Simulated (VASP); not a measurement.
# InSb (F-43m) in VASP: a series of runs

One crystal, InSb, is run at these levels: PBE, LDA, r2SCAN; tasks: band structure.

Program: VASP 6.6.1. These are calculated values, not measurements. Logs are shortened: lines on timing, memory, paths and dates and some standing lists are left out, and cuts for length are marked.

**Measured values to compare with.**

From “Electronic Structure and Epitaxy of CdTe Shells on InSb Nanowires”, 2021, arxiv:2111.05126, for a bulk crystal of InSb: band gap 0.24 eV.

How close the calculation comes is told below.

### 1 The crystal as given

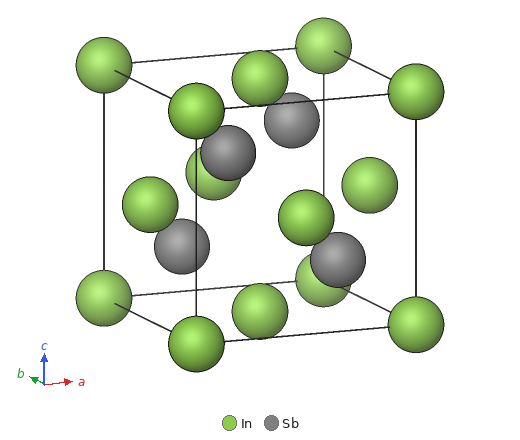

The structure, seen slightly off an axis (indium green, antimony grey).

### 2 Band structure, PBE

INCAR

```
SYSTEM = InSb
  ALGO = Normal
  EDIFF = 1E-7
  ENCUT = 520
  GGA = PE
  ISIF = 2
  ISMEAR = 0
  KPAR = 4
  LASPH = .TRUE.
  LCHARG = .FALSE.
  LREAL = .FALSE.
  LWAVE = .FALSE.
  NBANDS = 16
  NELM = 80
  PREC = Accurate
  SIGMA = 0.03
```

KPOINTS

```
k-points
0
G
  10 10 10
  0 0 0
```

POSCAR

```
InSb                                    
1.0
    0.0000000000      3.2603245811      3.2603245811
    3.2603245811      0.0000000000      3.2603245811
    3.2603245811      3.2603245811      0.0000000000
  In              Sb            
     1     1
Direct
     0.0000000000000000    0.0000000000000000    0.0000000000000000
     0.2500000000000000    0.2500000000000000    0.2500000000000000
```

KPOINTS_OPT

```
explicit points
302
Reciprocal
 0.0000000000  0.0000000000  0.0000000000 1
 0.0263157895  0.0000000000  0.0263157895 1
 0.0526315789  0.0000000000  0.0526315789 1
 0.0789473684  0.0000000000  0.0789473684 1
 0.1052631579  0.0000000000  0.1052631579 1
 0.1315789474  0.0000000000  0.1315789474 1
[... 294 lines left out ...]
 0.5127584400  0.0255168800  0.5127584400 1
 0.4872415600 -0.0255168800  0.4872415600 1
```

Potentials or basis: VASP PAW PBE potentials, release 64 (In_d, Sb).

Command:

```console
> cat potpaw_PBE.64/In_d/POTCAR potpaw_PBE.64/Sb/POTCAR > POTCAR
> mpirun -np 4 vasp_std > vasp.out
```

OUTCAR:

```text
SYSTEM = InSb
   EDIFF = 1E-7
   ENCUT = 520
   GGA = PE
   ISIF = 2
   ISMEAR = 0
   LASPH = .TRUE.
   LREAL = .FALSE.
   NELM = 80
   PREC = Accurate

 ion  position               nearest neighbor table
   1  0.000  0.000  0.000-   2 2.82   2 2.82   2 2.82   2 2.82
   2  0.250  0.250  0.250-   1 2.82   1 2.82   1 2.82   1 2.82

  LATTYP: Found a face centered cubic cell.
 ALAT       =     6.5206491622

  Lattice vectors:

 A1 = (   0.0000000000,   3.2603245811,   3.2603245811)
 A2 = (   3.2603245811,   0.0000000000,   3.2603245811)
 A3 = (   3.2603245811,   3.2603245811,   0.0000000000)

Analysis of symmetry for initial positions (statically):
=====================================================================
 Subroutine PRICEL returns:
 Original cell was already a primitive cell.

 Routine SETGRP: Setting up the symmetry group for a
 face centered cubic supercell.

 Subroutine GETGRP returns: Found 24 space group operations
 (whereof 24 operations were pure point group operations)
 out of a pool of 48 trial point group operations.

The static configuration has the point symmetry T_d .

Analysis of symmetry for dynamics (positions and initial velocities):
=====================================================================
 Subroutine PRICEL returns:
 Original cell was already a primitive cell.

 Routine SETGRP: Setting up the symmetry group for a
 face centered cubic supercell.

 Subroutine GETGRP returns: Found 24 space group operations
 (whereof 24 operations were pure point group operations)
 out of a pool of 48 trial point group operations.

The dynamic configuration has the point symmetry T_d .

 Subroutine INISYM returns: Found 24 space group operations
 (whereof 24 operations are pure point group operations),
 and found     1 'primitive' translations

----------------------------------------------------------------------------------------

                                     Primitive cell

  volume of cell :      69.3127

  direct lattice vectors                    reciprocal lattice vectors
     0.000000000  3.260324581  3.260324581    -0.153358964  0.153358964  0.153358964
     3.260324581  0.000000000  3.260324581     0.153358964 -0.153358964  0.153358964
     3.260324581  3.260324581  0.000000000     0.153358964  0.153358964 -0.153358964

  length of vectors
     4.610795240  4.610795240  4.610795240     0.265625517  0.265625517  0.265625517

  position of ions in fractional coordinates (direct lattice)
     0.000000000  0.000000000  0.000000000
     0.250000000  0.250000000  0.250000000

  ion indices of the primitive-cell ions
   primitive index   ion index
                 1           1
                 2           2

----------------------------------------------------------------------------------------

 KPOINTS: k-points

Automatic generation of k-mesh.
 Grid dimensions read from file:
 generate k-points for:   10   10   10

 Generating k-lattice:

  Cartesian coordinates                     Fractional coordinates (reciprocal lattice)
    -0.015335896  0.015335896  0.015335896     0.100000000  0.000000000  0.000000000
     0.015335896 -0.015335896  0.015335896     0.000000000  0.100000000  0.000000000
     0.015335896  0.015335896 -0.015335896     0.000000000  0.000000000  0.100000000

  Length of vectors
     0.026562552  0.026562552  0.026562552

  Shift w.r.t. Gamma in fractional coordinates (k-lattice)
     0.000000000  0.000000000  0.000000000

 Subroutine IBZKPT returns following result:
 ===========================================

 Found     47 irreducible k-points:

 Following reciprocal coordinates:
            Coordinates               Weight
  0.000000  0.000000  0.000000      1.000000
  0.100000  0.000000  0.000000      8.000000
  0.200000  0.000000  0.000000      8.000000
  0.300000  0.000000  0.000000      8.000000
  0.400000  0.000000  0.000000      8.000000
  0.500000  0.000000  0.000000      4.000000
[... 16 lines left out ...]
  0.300000  0.300000  0.000000      6.000000
  0.400000  0.300000  0.000000     24.000000
[... 50 lines left out ...]
      4      -9.5818      2.00000
      5      -9.5818      2.00000
      6      -5.3493      2.00000
[... 8 lines left out ...]
     15      12.1433      0.00000
     16      12.1433      0.00000

 k-point     4 :       0.3000    0.0000    0.0000
  band No.  band energies     occupation
      1      -9.6901      2.00000
      2      -9.6490      2.00000
      3      -9.6490      2.00000
      4      -9.5813      2.00000
      5      -9.5813      2.00000
      6      -4.9679      2.00000
[... 8 lines left out ...]
     15      12.3876      0.00000
     16      12.3876      0.00000

 k-point     5 :       0.4000    0.0000    0.0000
  band No.  band energies     occupation
      1      -9.7009      2.00000
      2      -9.6452      2.00000
      3      -9.6452      2.00000
      4      -9.5803      2.00000
      5      -9.5803      2.00000
      6      -4.5670      2.00000
[... 8 lines left out ...]
     15      13.2249      0.00000
     16      13.2249      0.00000

 k-point     6 :       0.5000    0.0000    0.0000
  band No.  band energies     occupation
      1      -9.7049      2.00000
      2      -9.6438      2.00000
      3      -9.6438      2.00000
      4      -9.5798      2.00000
      5      -9.5798      2.00000
      6      -4.3748      2.00000
[... 8 lines left out ...]
     15      14.0409      0.00000
     16      14.0409      0.00000
[... 267 lines left out ...]
 k-point    21 :      -0.3000    0.2000    0.0000
  band No.  band energies     occupation
      1      -9.7056      2.00000
      2      -9.6407      2.00000
      3      -9.6406      2.00000
      4      -9.5830      2.00000
      5      -9.5816      2.00000
      6      -4.4451      2.00000
[... 8 lines left out ...]
     15      12.9331      0.00000
     16      14.2447      0.00000

 k-point    22 :      -0.2000    0.2000    0.0000
  band No.  band energies     occupation
      1      -9.6957      2.00000
      2      -9.6467      2.00000
      3      -9.6440      2.00000
      4      -9.5840      2.00000
      5      -9.5804      2.00000
      6      -4.8334      2.00000
[... 8 lines left out ...]
     15      13.1888      0.00000
     16      13.6893      0.00000

 k-point    23 :       0.3000    0.3000    0.0000
  band No.  band energies     occupation
      1      -9.7117      2.00000
      2      -9.6348      2.00000
      3      -9.6348      2.00000
      4      -9.5924      2.00000
      5      -9.5759      2.00000
      6      -4.7038      2.00000
[... 8 lines left out ...]
     15      14.0314      0.00000
     16      14.5118      0.00000

 k-point    24 :       0.4000    0.3000    0.0000
  band No.  band energies     occupation
      1      -9.7202      2.00000
      2      -9.6307      2.00000
      3      -9.6298      2.00000
      4      -9.5940      2.00000
      5      -9.5752      2.00000
      6      -4.3696      2.00000
[... 8 lines left out ...]
     15      14.4675      0.00000
     16      14.9111      0.00000

 [... further k-points ...]

------------------------ aborting loop because EDIFF is reached ----------------------------------------

  FORCE on cell =-STRESS in cart. coord.  units (eV):
  Direction    XX          YY          ZZ          XY          YZ          ZX
  --------------------------------------------------------------------------------------
  -------------------------------------------------------------------------------------
  Total        0.9342757      0.9342757      0.9342757     -0.0000000      0.0000000      0.0000000
  in kB       21.5959911     21.5959911     21.5959911     -0.0000000      0.0000000      0.0000000
  external PRESSURE =      21.5959911 kB  Pullay stress =       0.0000000 kB

 VOLUME and BASIS-vectors are now :
 -----------------------------------------------------------------------------
  energy-cutoff  :      520.00
  volume of cell :       69.31
      direct lattice vectors                 reciprocal lattice vectors
     0.000000000  3.260324581  3.260324581    -0.153358964  0.153358964  0.153358964
     3.260324581  0.000000000  3.260324581     0.153358964 -0.153358964  0.153358964
     3.260324581  3.260324581  0.000000000     0.153358964  0.153358964 -0.153358964

 POSITION                                       TOTAL-FORCE (eV/Angst)
 -----------------------------------------------------------------------------------
      0.00000      0.00000      0.00000        -0.000000      0.000000      0.000000
      1.63016      1.63016      1.63016         0.000000     -0.000000     -0.000000
 -----------------------------------------------------------------------------------
    total drift:                               -0.000000     -0.000000     -0.000000

  FREE ENERGIE OF THE ION-ELECTRON SYSTEM (eV)
  ---------------------------------------------------
  free  energy   TOTEN  =        -6.9280900935 eV

  energy  without entropy=       -6.9280438148  energy(sigma->0) =       -6.92806695
```

Run time: 46 s. Hardware: 4 MPI ranks of Intel Xeon 6975P-C (Granite Rapids), shared host; peak memory 0.26 GiB.

What came out:

| Quantity | Value |
| --- | --- |
| Free energy | -6.9281 eV |
| Pressure | 2.2 GPa |
| Band gap along the path | none (metal or under the smearing width) |

Levels at the corners of the path, in eV from the Fermi level:
```tsv
point	band 6	band 7	band 8	band 9	band 10	band 11	band 12	band 13
Γ	-10.61	-0.31	-0.01	-0.01	-0.01	2.95	2.95	2.95
X	-8.70	-5.84	-2.21	-2.21	1.33	1.37	8.03	8.03
X	-8.70	-5.84	-2.21	-2.21	1.33	1.37	8.03	8.03
W	-8.67	-5.74	-2.79	-2.66	3.43	3.98	4.19	4.92
W	-8.67	-5.74	-2.79	-2.66	3.43	3.98	4.19	4.92
K	-8.74	-5.71	-3.04	-1.87	1.62	3.66	6.19	6.36
K	-8.74	-5.71	-3.04	-1.87	1.62	3.66	6.19	6.36
Γ	-10.61	-0.31	-0.01	-0.01	-0.01	2.95	2.95	2.95
Γ	-10.61	-0.31	-0.01	-0.01	-0.01	2.95	2.95	2.95
L	-9.29	-5.54	-0.99	-0.99	0.50	3.80	3.80	6.10
L	-9.29	-5.54	-0.99	-0.99	0.50	3.80	3.80	6.10
U	-8.74	-5.71	-3.04	-1.87	1.62	3.66	6.19	6.36
U	-8.74	-5.71	-3.04	-1.87	1.62	3.66	6.19	6.36
W	-8.67	-5.74	-2.79	-2.66	3.43	3.98	4.19	4.92
W	-8.67	-5.74	-2.79	-2.66	3.43	3.98	4.19	4.92
L	-9.29	-5.54	-0.99	-0.99	0.50	3.80	3.80	6.10
L	-9.29	-5.54	-0.99	-0.99	0.50	3.80	3.80	6.10
K	-8.74	-5.71	-3.04	-1.87	1.62	3.66	6.19	6.36
U	-8.74	-5.71	-3.04	-1.87	1.62	3.66	6.19	6.36
X	-8.70	-5.84	-2.21	-2.21	1.33	1.37	8.03	8.03
```

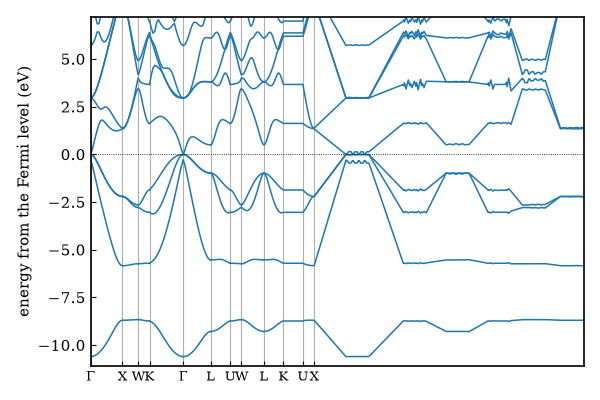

Bands along the path. Deeper bands lie below the picture.

Caveat: spin-orbit coupling is left out, which moves the levels of the heavy elements.

(Part 1 of 2 ends here.)
